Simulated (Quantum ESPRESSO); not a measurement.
## Run report: MoW, geometry relaxation (part 2 of 2)

The same run, continued: MoW (Cmmm, 2 atoms in the cell); Kohn-Sham DFT of a periodic cell, PBEsol, GBRV 1.5 PBEsol, no spin polarisation (Quantum ESPRESSO 7.5); cutoff 761.92 eV, 7×7×4 k-mesh, fermi-dirac of 0.05 eV. The structure derives from a Materials Project entry.

Geometry of the input (Å; fractional positions):
```
1.5793  -2.2343  0.0000
1.5793  2.2343  0.0000
0.0000  0.0000  4.5763
W  0.5000  0.5000  0.5000
Mo 0.0000  0.0000  0.0000
```

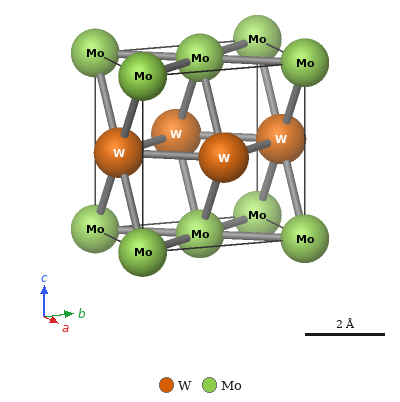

*The structure as given in the input (ball-and-stick view of the cell 2 times as large as that of the calculation, set on its symmetry axes, seen slightly off an axis). An atom can appear more than once, as a periodic image.*

### Log, continued
```
   -52.7963 -39.7545 -17.4866 -17.0034 -16.5991 -14.3792 -13.8609 -13.4509
    16.3985  17.2524  18.1929  18.2992  19.0110  19.4252  22.4221  23.3698
    23.6221  24.3810  25.7663  29.6097  30.8433

          k = 0.3712 0.2624 0.1495 (  1544 PWs)   bands (ev):

   -52.7963 -39.7544 -17.5021 -17.0252 -16.6039 -14.3504 -13.8333 -13.4448
    15.7650  16.4748  17.9914  18.0877  20.3509  20.6381  22.7329  23.2005
    23.8343  24.5398  25.6284  28.1478  31.2188

          k = 0.3712 0.2624-0.2989 (  1554 PWs)   bands (ev):

   -52.7962 -39.7544 -17.5172 -17.0468 -16.6086 -14.3219 -13.8062 -13.4386
    15.3670  15.9442  17.8620  17.9060  21.5727  21.9698  22.8815  23.2777
    23.8222  24.2413  25.9501  26.5057  31.9003

          k = 0.2475 0.0000 0.0000 (  1545 PWs)   bands (ev):

   -52.8337 -39.8238 -17.1073 -16.9096 -16.6766 -13.8759 -13.7546 -13.5432
    14.4553  17.3133  17.9180  19.8489  19.8618  20.1531  20.7043  21.1021
    23.3466  24.0193  24.2369  29.5411  30.1165

          k = 0.2475 0.0000 0.1495 (  1537 PWs)   bands (ev):

   -52.8336 -39.8241 -17.0993 -16.9202 -16.6763 -13.8936 -13.7319 -13.5434
    14.8697  17.4863  18.0328  18.7463  19.1649  19.1924  21.9630  22.3282
    23.2415  23.8158  24.0335  27.8764  32.4191

          k = 0.2475 0.0000-0.2989 (  1540 PWs)   bands (ev):

   -52.8336 -39.8244 -17.0861 -16.9367 -16.6760 -13.8984 -13.7213 -13.5436
    15.6828  16.9759  18.3666  18.3863  18.4323  18.4712  22.8225  23.0923
    23.3760  23.8106  24.8552  25.1499  36.1590

          k = 0.3712 0.0875 0.0000 (  1547 PWs)   bands (ev):

   -52.8053 -39.7712 -17.2084 -17.0247 -16.7794 -14.0838 -13.8692 -13.6412
    16.1198  17.7315  18.7013  18.9209  19.0686  19.8126  20.8587  22.4468
    23.7186  23.9251  24.7246  29.3383  31.9461

          k = 0.3712 0.0875 0.1495 (  1545 PWs)   bands (ev):

   -52.8053 -39.7712 -17.2251 -17.0397 -16.7834 -14.0604 -13.8455 -13.6348
    16.0540  17.4431  17.9297  18.8630  19.2954  19.6263  21.7586  23.5439
    23.6245  23.8058  24.6619  29.2097  30.8376

          k = 0.3712 0.0875-0.2989 (  1544 PWs)   bands (ev):

   -52.8053 -39.7712 -17.2407 -17.0556 -16.7871 -14.0358 -13.8236 -13.6283
    16.1333  16.7508  18.0990  18.1729  19.4573  19.8814  22.7064  23.0280
    23.6165  24.3296  26.4747  26.4924  32.5824

          k = 0.4950 0.1749 0.0000 (  1546 PWs)   bands (ev):

   -52.7850 -39.7339 -17.4715 -16.9804 -16.7717 -14.3608 -13.8457 -13.6273
    17.1315  17.7676  17.9096  18.1165  18.8464  19.7290  21.8042  23.6784
    23.6962  24.1495  26.4008  29.4609  31.3003

          k = 0.4950 0.1749 0.1495 (  1547 PWs)   bands (ev):

   -52.7850 -39.7338 -17.4850 -17.0039 -16.7768 -14.3359 -13.8162 -13.6196
    16.3278  16.8426  17.8952  18.8743  19.3652  20.3282  21.8837  23.4132
    23.8762  25.3842  26.0007  28.7757  30.9909

          k = 0.4950 0.1749-0.2989 (  1542 PWs)   bands (ev):

   -52.7850 -39.7338 -17.4985 -17.0269 -16.7818 -14.3119 -13.7868 -13.6117
    15.9039  16.3491  18.1368  18.1898  20.5458  20.7322  22.4885  22.7801
    24.4882  24.9476  27.1520  27.5922  31.0286

          k =-0.2475-0.3499 0.0000 (  1549 PWs)   bands (ev):

   -52.7882 -39.7406 -17.4384 -17.0091 -16.7386 -14.3205 -13.8225 -13.5843
    16.8069  17.6825  17.9083  18.2500  18.3002  18.7926  22.9891  23.1821
    23.5949  24.1589  26.0263  30.5413  30.9774

          k =-0.2475-0.3499 0.1495 (  1549 PWs)   bands (ev):

   -52.7882 -39.7407 -17.4480 -17.0137 -16.7397 -14.3053 -13.8185 -13.5807
    16.2617  16.8591  18.2584  18.8530  19.0272  19.4187  21.8764  22.7123
    23.7313  25.2862  25.9932  28.0796  31.5727

          k =-0.2475-0.3499-0.2989 (  1550 PWs)   bands (ev):

   -52.7881 -39.7408 -17.4570 -17.0184 -16.7418 -14.2882 -13.8142 -13.5788
    15.9997  16.5070  18.6362  18.6382  19.5928  19.8295  22.0110  22.3548
    24.8255  24.9083  25.7071  26.1385  32.6121

          k =-0.1237-0.2624 0.0000 (  1543 PWs)   bands (ev):

   -52.8124 -39.7860 -17.1168 -17.0878 -16.7201 -13.9781 -13.8185 -13.5580
    14.9329  17.3113  18.3739  18.9047  19.0554  19.0578  22.3603  22.5027
    22.8091  23.1123  24.8277  29.3570  30.7571

          k =-0.1237-0.2624 0.1495 (  1533 PWs)   bands (ev):

   -52.8124 -39.7865 -17.1241 -17.0601 -16.7180 -13.9772 -13.8496 -13.5606
    15.3167  17.4347  17.9213  19.0935  19.3956  19.5700  21.5843  21.9736
    22.6847  23.6824  24.2323  26.6888  33.2278

          k =-0.1237-0.2624-0.2989 (  1550 PWs)   bands (ev):

   -52.8123 -39.7869 -17.1243 -17.0391 -16.7161 -13.9689 -13.8874 -13.5639
    15.9165  16.9280  18.7705  18.9087  19.4562  19.5738  21.3731  21.4048
    23.3355  23.3398  24.0791  24.7785  34.7913

          k =-0.0000-0.1749 0.0000 (  1530 PWs)   bands (ev):

   -52.8393 -39.8356 -17.1565 -16.7724 -16.6906 -13.8366 -13.5871 -13.5571
    13.6095  16.4254  18.8289  19.6775  19.7411  19.8229  20.7226  21.7718
    22.3970  23.1620  26.1765  26.4758  31.5371

          k =-0.0000-0.1749 0.1495 (  1526 PWs)   bands (ev):

   -52.8393 -39.8362 -17.1164 -16.7683 -16.6916 -13.8943 -13.5943 -13.5555
    14.1706  16.5977  19.0426  19.1549  19.9150  20.0491  20.7443  21.1870
    21.8936  23.7205  24.7591  25.0524  33.5771

          k =-0.0000-0.1749-0.2989 (  1554 PWs)   bands (ev):

   -52.8392 -39.8369 -17.0747 -16.7643 -16.6930 -13.9528 -13.6015 -13.5544
    15.0329  16.4789  19.2367  19.3421  19.5503  19.6398  20.8937  21.1659
    22.0644  22.6274  23.8893  24.5768  35.9351

          k = 0.4950 0.0000 0.0000 (  1543 PWs)   bands (ev):

   -52.7800 -39.7249 -17.1766 -17.1483 -16.9714 -14.0414 -14.0262 -13.8372
    17.2282  17.9189  18.1625  18.3757  18.9797  21.0923  21.1200  22.9034
    23.7899  23.8754  25.0382  29.3040  31.9380

          k = 0.4950 0.0000 0.1495 (  1541 PWs)   bands (ev):

   -52.7800 -39.7248 -17.1960 -17.1467 -16.9931 -14.0288 -14.0107 -13.8078
    17.1893  17.4475  17.9786  18.7328  19.1213  19.8606  21.5925  23.5642
    23.7120  24.2062  25.8852  29.7010  31.2062

          k = 0.4950 0.0000-0.2989 (  1544 PWs)   bands (ev):

   -52.7800 -39.7247 -17.2150 -17.1451 -17.0145 -14.0313 -13.9799 -13.7790
    16.9794  17.3195  18.1965  18.3398  19.2285  19.3841  22.6284  22.6654
    23.8578  24.3449  28.4405  28.5493  30.9671

          k = 0.6187 0.0875 0.0000 (  1549 PWs)   bands (ev):

   -52.7628 -39.6941 -17.4303 -17.0861 -16.9571 -14.3106 -13.9371 -13.7880
    16.8598  17.1175  17.3049  17.9794  19.6262  21.4842  22.4973  23.3953
    23.7277  24.5476  27.1029  29.2092  31.2878

          k = 0.6187 0.0875 0.1495 (  1544 PWs)   bands (ev):

   -52.7628 -39.6941 -17.4332 -17.0926 -16.9638 -14.3067 -13.9302 -13.7765
    16.8923  17.1845  17.6991  18.3007  19.3959  20.3365  21.9111  23.1198
    23.7225  25.5370  28.0458  29.5219  30.8556

          k = 0.6187 0.0875-0.2989 (  1544 PWs)   bands (ev):

   -52.7628 -39.6942 -17.4362 -17.0964 -16.9734 -14.3028 -13.9178 -13.7703
    17.1608  17.4071  18.3653  18.5122  18.7440  18.8818  22.5837  22.6394
    24.2992  24.6407  29.5700  29.9522  30.2447

          k =-0.1237-0.4374 0.0000 (  1556 PWs)   bands (ev):

   -52.7668 -39.7024 -17.4174 -17.0153 -16.9927 -14.2961 -13.8469 -13.7594
    16.1469  16.6480  16.7368  18.2768  19.7649  21.3435  22.8304  23.4537
    24.4074  24.5260  25.8867  30.6848  30.8589

          k =-0.1237-0.4374 0.1495 (  1545 PWs)   bands (ev):

   -52.7668 -39.7027 -17.4180 -17.0164 -16.9746 -14.2962 -13.8539 -13.7782
    16.5585  16.7653  17.2436  18.4265  19.5090  21.4047  22.0318  22.1750
    23.7772  25.3157  26.1191  27.5863  32.5630

          k =-0.1237-0.4374-0.2989 (  1538 PWs)   bands (ev):

   -52.7667 -39.7030 -17.4183 -17.0112 -16.9632 -14.2956 -13.8533 -13.8051
    17.1023  17.4836  17.6479  17.8380  19.9217  20.0362  21.8333  21.9394
    23.9953  24.0559  26.5061  26.6527  33.6272

          k =-0.0000-0.3499 0.0000 (  1548 PWs)   bands (ev):

   -52.7889 -39.7435 -17.1683 -17.0508 -16.9687 -14.0457 -13.7868 -13.7734
    15.3581  16.7884  17.2798  18.7895  19.7053  21.3867  21.8709  22.4308
    23.1816  23.2585  25.7676  28.6928  30.8222

          k =-0.0000-0.3499 0.1495 (  1539 PWs)   bands (ev):

   -52.7888 -39.7440 -17.1686 -17.0218 -16.9640 -14.0459 -13.8149 -13.7950
    15.8867  17.1799  17.3465  19.2748  19.3956  21.3463  21.4529  21.7541
    22.9993  23.9764  24.3051  25.9342  34.4024

          k =-0.0000-0.3499-0.2989 (  1536 PWs)   bands (ev):

   -52.7888 -39.7445 -17.1685 -16.9927 -16.9593 -14.0455 -13.8576 -13.8033
    16.5956  17.3918  18.1847  18.2477  20.7774  20.8101  21.0077  21.1049
    22.6717  22.9487  24.0481  25.0727  35.5650

          k = 0.7425-0.0000 0.0000 (  1543 PWs)   bands (ev):

   -52.7464 -39.6649 -17.5299 -17.1622 -16.9509 -14.4136 -13.9928 -13.7313
    16.0035  16.0234  16.2324  17.9947  21.5544  22.9781  23.6379  24.1623
    24.3875  25.2534  27.7933  28.5280  31.2009

          k = 0.7425-0.0000 0.1495 (  1545 PWs)   bands (ev):

   -52.7464 -39.6651 -17.5264 -17.1625 -16.9381 -14.4195 -13.9955 -13.7491
    16.4168  16.5156  16.6352  18.4298  19.9453  21.6574  22.4023  24.3484
    24.7446  24.8483  28.4719  30.3270  30.9072

          k = 0.7425-0.0000-0.2989 (  1536 PWs)   bands (ev):

   -52.7463 -39.6653 -17.5230 -17.1615 -16.9268 -14.4254 -13.9951 -13.7698
    17.0092  17.2815  17.8744  17.9486  19.1544  19.3952  22.7768  22.9290
    24.4952  25.0696  30.1164  30.1951  30.6431

          k =-0.0000-0.5248 0.0000 (  1542 PWs)   bands (ev):

   -52.7482 -39.6686 -17.5335 -17.1210 -16.9667 -14.4171 -13.9422 -13.7187
    15.6019  15.9493  15.9900  18.1443  21.6440  22.9426  23.5338  24.6701
    24.9042  25.4638  26.2599  29.3972  29.9036

          k =-0.0000-0.5248 0.1495 (  1548 PWs)   bands (ev):

   -52.7482 -39.6689 -17.5304 -17.1159 -16.9447 -14.4225 -13.9512 -13.7520
    16.0752  16.3341  16.4855  18.8023  19.8241  22.0191  23.3264  23.4607
    24.9613  25.2709  26.2502  27.8207  32.2708

          k =-0.0000-0.5248-0.2989 (  1524 PWs)   bands (ev):

   -52.7481 -39.6693 -17.5272 -17.1108 -16.9223 -14.4278 -13.9603 -13.7857
    16.6462  16.9857  17.7192  17.8172  20.5063  20.8456  21.4238  21.6151
    24.9956  26.1775  26.4673  27.4394  33.0229

     the Fermi energy is    21.3391 ev

!    total energy              =    -298.38257196 Ry
     estimated scf accuracy    <          4.1E-11 Ry
     smearing contrib. (-TS)   =      -0.00098234 Ry
     internal energy E=F+TS    =    -298.38158962 Ry

     The total energy is F=E-TS. E is the sum of the following terms:
     one-electron contribution =     -35.22586972 Ry
     hartree contribution      =      34.05813784 Ry
     xc contribution           =     -60.17452586 Ry
     ewald contribution        =    -237.03933188 Ry

     convergence has been achieved in   9 iterations

     negative rho (up, down):  6.715E-02 0.000E+00

     Forces acting on atoms (cartesian axes, Ry/au):

     atom    1 type  1   force =     0.00000000    0.00000000    0.00000000
     atom    2 type  2   force =     0.00000000    0.00000000    0.00000000

     Total force =     0.000000     Total SCF correction =     0.000000

     Computing stress (Cartesian axis) and pressure

     negative rho (up, down):  6.715E-02 0.000E+00
          total   stress  (Ry/bohr**3)                   (kbar)     P=     -114.33
  -0.00061538  -0.00000000   0.00000000          -90.52       -0.00        0.00
   0.00000000  -0.00068344   0.00000000            0.00     -100.54        0.00
   0.00000000   0.00000000  -0.00103274            0.00        0.00     -151.92

     BFGS Geometry Optimization
     Energy error            =      0.0E+00 Ry
     Gradient error          =      0.0E+00 Ry/Bohr

     bfgs converged in   1 scf cycles and   0 bfgs steps
     (criteria: energy <  1.0E-05 Ry, force <  4.0E-04 Ry/Bohr)

     End of BFGS Geometry Optimization

     Final energy             =    -298.3825719597 Ry
Begin final coordinates

ATOMIC_POSITIONS (alat)
W                0.5772027137        0.0000000000        0.8362871766
Mo               0.0000000000        0.0000000000        0.0000000000
End final coordinates

=------------------------------------------------------------------------------=
   JOB DONE.
=------------------------------------------------------------------------------=
```

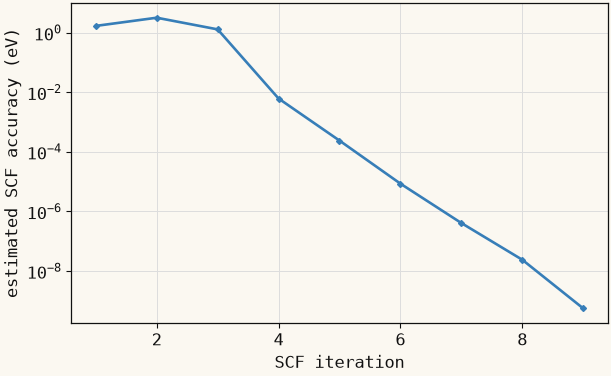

*Convergence of the self-consistent field: estimated SCF accuracy against the iteration.*

The field takes 9 iterations in all.

### Summary

```tsv
quantity	value
outcome	converged
space group (tolerance 0.01 Å)	Cmmm (65)
electrons treated	28
free energy	−4059.7017 eV
Fermi energy	21.339 eV
gap on the k-point mesh	none (metallic)
pressure	−11.43 GPa
final volume	32.30 Å³
largest force (length of the vector)	under 0.001 eV/Å
hardware	2 threads of Arm Neoverse V1, 24 GiB of memory available, shared host
wall time	18 s (CPU time 35 s)
peak memory	0.36 GiB
```

Notes on the run: negative rho. Points of doubt noted for this run: coarse mesh. Spin–orbit coupling is left out, which matters for W. The cell is under a tension of 11.4 GPa at this level, so it is not at its volume of zero pressure.
